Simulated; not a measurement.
**Ti3O4: a changed input and its effect**

System: Ti3O4 (I4/mmm, 14 atoms in the cell).
Method of the first run: DFT r2SCAN, scalar-relativistic, plane waves, PAW, spin-polarised.

The structure derives from a Materials Project entry. Text and figures count atoms from 1; the logs count them from 0 in places.

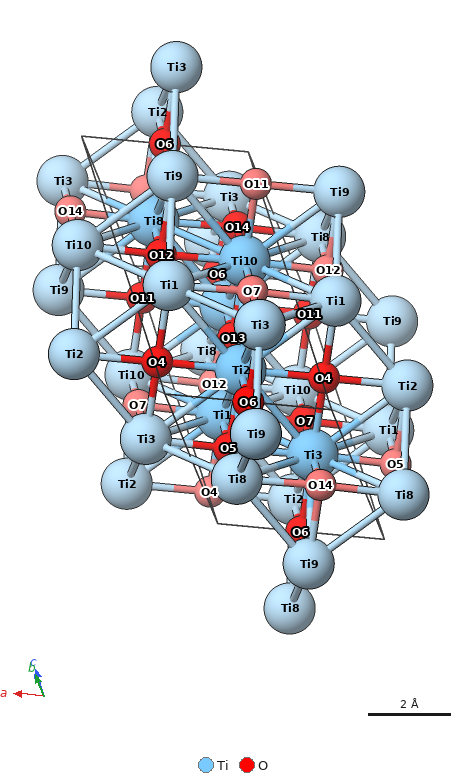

The structure (ball-and-stick view of the reduced cell, seen at an oblique angle; neighbours outside the cell are drawn fainter; atoms are numbered from 1 in the order of the input).

Input, the first run:
```yaml
crystal:
  lattice:
    - [2.0622025767, 2.0622025767, -4.0790312498]
    - [2.0622025767, -2.0622025767, -4.0790312498]
    - [-8.2488103067, 0.0, 0.0]
  atoms:
    - { symbol: Ti, position: [-0.25, -0.25, -0.375], spin: 1.0 }
    - { symbol: Ti, position: [-0.5, -0.5, -0.25], spin: 1.0 }
    - { symbol: Ti, position: [0.25, -0.75, -0.125], spin: 1.0 }
    - { symbol: O, position: [0.0, 0.0, -0.25] }
    - { symbol: O, position: [-0.2444122992, -0.2444122992, -0.1222061496] }
    - { symbol: O, position: [0.5, -0.5, 0.0] }
    - { symbol: O, position: [-0.7555877008, -0.7555877008, -0.3777938504] }
    - { symbol: Ti, position: [-0.25, -0.25, 0.125], spin: 1.0 }
    - { symbol: Ti, position: [-0.5, -0.5, 0.25], spin: 1.0 }
    - { symbol: Ti, position: [0.25, -0.75, 0.375], spin: 1.0 }
    - { symbol: O, position: [0.0, 0.0, 0.25] }
    - { symbol: O, position: [-0.2444122992, -0.2444122992, 0.3777938504] }
    - { symbol: O, position: [0.5, -0.5, 0.5] }
    - { symbol: O, position: [-0.7555877008, -0.7555877008, 0.1222061496] }
basis:
  ecutwfc: 500
  ecutrho_ratio: 4
kpoints:
  mp_grid: { grid: [8, 8, 4] }
hamiltonian:
  xc: r2scan
scf:
  occupations: { method: gaussian, width: 0.05 }
  lower_state_search: "off"
output:
  forces: true
  stress: true
  eigenvalues: true
  populations: true
magnetization:
  spin_polarized: true
```

Command:
```bash
dft run input.yaml --threads 4 --pin off --max-ram 10240MiB --backend cpu --events-out ev --progress --plain --runs-dir out
```

Hardware: 4 threads of Intel Xeon @ 2.70GHz, 189 GiB of memory available, shared host.

Output, shortened to warnings, some set-up lines, iterations and results (the first run):
```
WARN: the starting moments were not kept: the SCF closed with an absolute magnetisation of 3.3e-4 μB, where they sum to 6 μB in size (6 sites). That is at most 0.1 of that sum. Measured as dr2_m measures the in/out step, that magnetisation stands 1.1e-8 eV from none, at or under the dr2_threshold of 1.0e-7 eV: it is no larger than a step whose dr2_m would equal this threshold. The system may hold …
Basis set: ecut = 500 eV, 3533 PW (Γ), exchange–correlation on 160×160×256 points (64 copies of the dense FFT grid, shifted against one another)
Symmetry: 8 space group operations
k-points: 78 of 256
Initial density: superposition of atomic densities (chi_scale 0.1, normalization cell, long waves kept (reshape's long-wave potential 0.01 eV rms))
[...]
SCF iter   1: F=-19593.453911 eV  HF=-19594.426292 eV  |F-HF|=9.72e-1  |Δ(HF+E_count)|=         —  Δρ=5.91e-2 (↑3.69e-2 ↓5.91e-2)  dr2=5.30e0  dr2_τ=2.01e-1  dr2_m=1.85e0  …
SCF iter   2: F=-19595.606424 eV  HF=-19595.466414 eV  |F-HF|=1.40e-1  |Δ(HF+E_count)|=    1.04e0  Δρ=4.29e-2 (↑3.01e-2 ↓4.29e-2)  dr2=2.31e0  dr2_τ=5.37e-2  dr2_m=1.23e0  …
SCF iter   3: F=-19596.068902 eV  HF=-19595.936328 eV  |F-HF|=1.33e-1  |Δ(HF+E_count)|=   4.70e-1  Δρ=3.28e-2 (↑2.61e-2 ↓3.28e-2)  dr2=1.38e0  dr2_τ=2.81e-2  dr2_m=8.52e-1  …
SCF iter   4: F=-19596.329872 eV  HF=-19596.228581 eV  |F-HF|=1.01e-1  |Δ(HF+E_count)|=   2.92e-1  Δρ=2.21e-2 (↑2.16e-2 ↓2.21e-2)  dr2=5.12e-1  dr2_τ=1.22e-2  dr2_m=5.40e-1  …
SCF iter   5: F=-19596.431651 eV  HF=-19596.272538 eV  |F-HF|=1.59e-1  |Δ(HF+E_count)|=   4.40e-2  Δρ=1.79e-2 (↑1.79e-2 ↓1.48e-2)  dr2=1.07e-1  dr2_τ=7.79e-3  dr2_m=3.17e-1  …
[... 22 lines ...]
SCF iter  28: F=-19596.498539 eV  HF=-19596.498539 eV  |F-HF|=4.93e-8  |Δ(HF+E_count)|=   6.38e-7  Δρ=2.39e-6 (↑1.25e-6 ↓2.39e-6)  dr2=2.04e-8  dr2_τ=2.62e-10  dr2_m=2.05e-9  …
SCF iter  29: F=-19596.498539 eV  HF=-19596.498539 eV  |F-HF|=1.08e-8  |Δ(HF+E_count)|=   2.36e-7  Δρ=9.05e-7 (↑6.90e-7 ↓9.05e-7)  dr2=3.31e-9  dr2_τ=4.76e-11  dr2_m=3.03e-10 …
SCF iter  30: F=-19596.498539 eV  HF=-19596.498539 eV  |F-HF|=9.71e-9  |Δ(HF+E_count)|=   1.25e-8  Δρ=5.26e-7 (↑5.26e-7 ↓4.38e-7)  dr2=9.50e-11  dr2_τ=1.61e-11  …
SCF iter  31: F=-19596.498539 eV  HF=-19596.498539 eV  |F-HF|=1.27e-10  |Δ(HF+E_count)|=   4.04e-8  Δρ=3.80e-7 (↑3.69e-7 ↓3.80e-7)  dr2=6.93e-10  dr2_τ=8.80e-12  …
SCF 1 converged in 31 iterations: F = -19596.498539 eV  dr2 = 6.93e-10
this state was not tested for a lower state beside it, because the mixer in use, unlike msr1, does not test its closes by its own steps (another_mixer; see scf.mixing.algorithm and scf.lower_state_search)
SCF converged after 31 iterations
Magnetization: 0.0003 μB (60.0002 up, 59.9998 down)
Absolute magnetization: 0.0003 μB (∫|ρ↑−ρ↓|, with the PAW one-centre terms)
Spin contamination: 0.0000 ħ² per cell (⟨S²⟩ above its minimum at these occupations)
Per-site moments (μB) at R_I (Å): [(4.149752876406271e-5, 0.84130019527125), (2.609560909659441e-5, 0.8506585628784373), (4.149752876399751e-5, 0.84130019527125), (-7.784454917450014e-7, 0.84130019527125), (5.084772033235126e-6, 0.8508663649785418), (-7.796794538387516e-7, 0.84130019527125), …
Free energy (F): -19596.498539 eV
Harris-Foulkes:  -19596.498539 eV  (|F-HF|=1.27e-10)
Internal energy: -19596.490383 eV  (E = F + TS)
E sigma→0 (E₀):  -19596.494461 eV
Entropy (-TS):   -0.008156 eV (-0.583 meV/atom)
Fermi energy:    14.963298 eV
--- Per-component energies (eV) ---
  E_band       = -909.366614
  E_kinetic    = 3070.683099
  E_local      = -7012.930457  (includes V_loc(G=0)·N_el)
  E_nonlocal   = 419.462059
  E_hartree    = 2768.628688
  E_xc         = -1156.167068
  E_vxc        = -1656.605310  (∫ρ·V_xc dr)
  E_paw        = -7620.764688  (= ΣΔE_a)
  E_vpaw       = -1375.559644  (= ΣTr[D̂ρ^β])
  E_aug_tail   = 0.008589  (compensation charges beyond the density's cutoff)
  E_vtau       = 108.317770  (kinetic-family band-sum trace: ∫τ·v_τ [+ j·A + Jᵃ·Aᵃ] dr)
  E_ewald      = -10063.634336
  E_core_change = -1.776270  (= ΣΔE_core)
  E_smearing   = -0.008156  (= −TS)
  E_closure    = -0.000000  (closes the sum)
  Σ components = -19596.498539   (vs F -19596.498539, Δ=0.00e0)
--- Forces (eV/Å), atoms counted from 1 ---
  atom   1  Ti     0.00000182     0.00000000    -0.00000048
  atom   2  Ti     0.00000000     0.00000000     0.00000000
  atom   3  Ti    -0.00000182     0.00000000     0.00000048
  atom   4  O     -0.00000000     0.00000000     0.00000000
  atom   5  O     -0.00000238     0.00000000    -0.00819193
  atom   6  O     -0.00000000     0.00000000     0.00000000
  atom   7  O      0.00000238    -0.00000000     0.00819193
  atom   8  Ti     0.00000182     0.00000000    -0.00000048
  atom   9  Ti     0.00000000     0.00000000     0.00000000
  atom  10  Ti    -0.00000182     0.00000000     0.00000048
[...]
```

For the second run the input was changed thus:
```diff
-    - { symbol: Ti, position: [-0.5, -0.5, -0.25], spin: 1.0 }
+    - { symbol: Ti, position: [-0.5, -0.5, -0.25], spin: -1.0 }
-    - { symbol: Ti, position: [-0.25, -0.25, 0.125], spin: 1.0 }
+    - { symbol: Ti, position: [-0.25, -0.25, 0.125], spin: -1.0 }
-    - { symbol: Ti, position: [0.25, -0.75, 0.375], spin: 1.0 }
+    - { symbol: Ti, position: [0.25, -0.75, 0.375], spin: -1.0 }
```

Predict how the results change.

The energy is the same within 0.01 meV per atom. The number of SCF iterations is the same. On the same kind of shared host the second run took about 0.52 times as long.

Output, shortened to warnings, some set-up lines, iterations and results (the second run):
```
WARN: the starting moments were not kept: the SCF closed with an absolute magnetisation of 8.8e-5 μB, where they sum to 6 μB in size (6 sites). That is at most 0.1 of that sum. Measured as dr2_m measures the in/out step, that magnetisation stands 9.8e-10 eV from none, at or under the dr2_threshold of 1.0e-7 eV: it is no larger than a step whose dr2_m would equal this threshold. The system may …
Basis set: ecut = 500 eV, 3533 PW (Γ), exchange–correlation on 160×160×256 points (64 copies of the dense FFT grid, shifted against one another)
Symmetry: 4 space group operations
k-points: 78 of 256
Initial density: superposition of atomic densities (chi_scale 0.1, normalization cell, long waves kept (reshape's long-wave potential 0.01 eV rms))
[...]
SCF iter   1: F=-19593.798483 eV  HF=-19594.756854 eV  |F-HF|=9.58e-1  |Δ(HF+E_count)|=         —  Δρ=4.39e-2 (↑4.39e-2 ↓4.39e-2)  dr2=5.12e0  dr2_τ=1.80e-1  dr2_m=1.22e0  …
SCF iter   2: F=-19595.726733 eV  HF=-19595.713208 eV  |F-HF|=1.35e-2  |Δ(HF+E_count)|=   9.56e-1  Δρ=3.13e-2 (↑3.13e-2 ↓3.13e-2)  dr2=2.28e0  dr2_τ=4.33e-2  dr2_m=7.32e-1  …
SCF iter   3: F=-19596.121984 eV  HF=-19596.113034 eV  |F-HF|=8.95e-3  |Δ(HF+E_count)|=   4.00e-1  Δρ=2.32e-2 (↑2.32e-2 ↓2.32e-2)  dr2=1.21e0  dr2_τ=1.97e-2  dr2_m=4.63e-1  …
SCF iter   4: F=-19596.356965 eV  HF=-19596.292912 eV  |F-HF|=6.41e-2  |Δ(HF+E_count)|=   1.80e-1  Δρ=1.66e-2 (↑1.66e-2 ↓1.66e-2)  dr2=3.06e-1  dr2_τ=9.20e-3  dr2_m=3.11e-1  …
SCF iter   5: F=-19596.412210 eV  HF=-19596.309872 eV  |F-HF|=1.02e-1  |Δ(HF+E_count)|=   1.70e-2  Δρ=1.32e-2 (↑1.32e-2 ↓1.32e-2)  dr2=9.66e-2  dr2_τ=6.10e-3  dr2_m=1.99e-1  …
[... 22 lines ...]
SCF iter  28: F=-19596.498539 eV  HF=-19596.498539 eV  |F-HF|=1.71e-9  |Δ(HF+E_count)|=  8.95e-10  Δρ=8.45e-7 (↑8.45e-7 ↓8.45e-7)  dr2=4.40e-10  dr2_τ=1.53e-11  …
SCF iter  29: F=-19596.498539 eV  HF=-19596.498539 eV  |F-HF|=7.79e-10  |Δ(HF+E_count)|=   6.05e-9  Δρ=6.30e-7 (↑6.30e-7 ↓6.30e-7)  dr2=3.98e-10  dr2_τ=1.09e-11  …
SCF iter  30: F=-19596.498539 eV  HF=-19596.498539 eV  |F-HF|=3.89e-10  |Δ(HF+E_count)|=   3.79e-9  Δρ=4.51e-7 (↑4.51e-7 ↓4.51e-7)  dr2=1.45e-10  dr2_τ=7.02e-12  …
SCF iter  31: F=-19596.498539 eV  HF=-19596.498539 eV  |F-HF|=5.09e-11  |Δ(HF+E_count)|=   2.17e-9  Δρ=1.85e-7 (↑1.85e-7 ↓1.85e-7)  dr2=3.32e-11  dr2_τ=1.48e-12  …
SCF 1 converged in 31 iterations: F = -19596.498539 eV  dr2 = 3.32e-11
this state was not tested for a lower state beside it, because the mixer in use, unlike msr1, does not test its closes by its own steps (another_mixer; see scf.mixing.algorithm and scf.lower_state_search)
SCF converged after 31 iterations
Magnetization: 0.0000 μB (60.0000 up, 60.0000 down)
Absolute magnetization: 0.0001 μB (∫|ρ↑−ρ↓|, with the PAW one-centre terms)
Spin contamination: 0.0000 ħ² per cell (⟨S²⟩ above its minimum at these occupations)
Per-site moments (μB) at R_I (Å): [(1.262619808720022e-5, 0.84130019527125), (-5.4602530769965636e-6, 0.8506585628784373), (1.2626198087200223e-5, 0.84130019527125), (2.4594297450732787e-8, 0.84130019527125), (2.536233560128975e-7, 0.8508663649785418), (-1.014020505736037e-21, 0.84130019527125), …
Free energy (F): -19596.498539 eV
Harris-Foulkes:  -19596.498539 eV  (|F-HF|=5.09e-11)
Internal energy: -19596.490383 eV  (E = F + TS)
E sigma→0 (E₀):  -19596.494461 eV
Entropy (-TS):   -0.008156 eV (-0.583 meV/atom)
Fermi energy:    14.963299 eV
--- Per-component energies (eV) ---
  E_band       = -909.366623
  E_kinetic    = 3070.683112
  E_local      = -7012.930408  (includes V_loc(G=0)·N_el)
  E_nonlocal   = 419.462065
  E_hartree    = 2768.628630
  E_xc         = -1156.167074
  E_vxc        = -1656.605319  (∫ρ·V_xc dr)
  E_paw        = -7620.764692  (= ΣΔE_a)
  E_vpaw       = -1375.559836  (= ΣTr[D̂ρ^β])
  E_aug_tail   = 0.008589  (compensation charges beyond the density's cutoff)
  E_vtau       = 108.317771  (kinetic-family band-sum trace: ∫τ·v_τ [+ j·A + Jᵃ·Aᵃ] dr)
  E_ewald      = -10063.634336
  E_core_change = -1.776270  (= ΣΔE_core)
  E_smearing   = -0.008156  (= −TS)
  E_closure    = 0.000000  (closes the sum)
  Σ components = -19596.498539   (vs F -19596.498539, Δ=0.00e0)
--- Forces (eV/Å), atoms counted from 1 ---
  atom   1  Ti     0.00000178     0.00000000    -0.00000087
  atom   2  Ti     0.00000000     0.00000000     0.00000000
  atom   3  Ti    -0.00000178     0.00000000     0.00000087
  atom   4  O      0.00000000     0.00000000     0.00000000
  atom   5  O     -0.00000236     0.00000000    -0.00819443
  atom   6  O      0.00000000    -0.00000000     0.00000000
  atom   7  O      0.00000236     0.00000000     0.00819443
  atom   8  Ti     0.00000178     0.00000000    -0.00000087
  atom   9  Ti    -0.00000000     0.00000000    -0.00000000
[...]
```

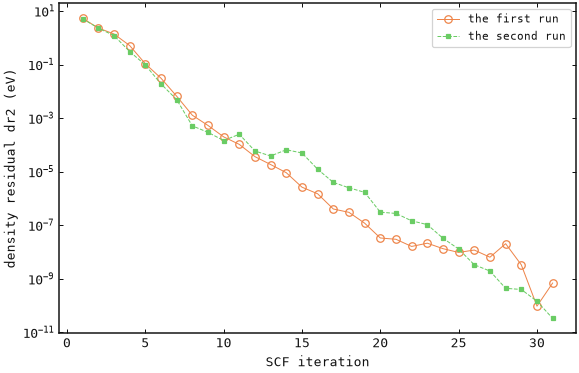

Convergence of the two runs: density residual dr2 against the SCF iteration. The first run takes 31 iterations in all, and the second run takes 31.

The two runs side by side:

| quantity | the first run | the second run |
| --- | --- | --- |
| outcome | converged | converged |
| free energy per atom (eV) | −1399.7499 | −1399.7499 |
| energy per atom, smearing taken to zero (eV) | −1399.7496 | −1399.7496 |
| gap on the mesh (eV) | 0.00 | 0.00 |
| net moment of the cell (μB) | 0.00 | 0.00 |
| absolute moment of the cell (μB) | 0.00 | 0.00 |
| pressure (GPa) | −0.02 | −0.02 |
| largest force (eV/Å) | 0.008 | 0.008 |
| SCF iterations | 31 | 31 |
| irreducible k-points | 78 | 78 |
| plane waves at Γ | 3533 | 3533 |
| wall time (shared host) | 4.3 min | 2.2 min |

For both runs: Warnings: starting moments were lost or changed; no lower state was ruled out.
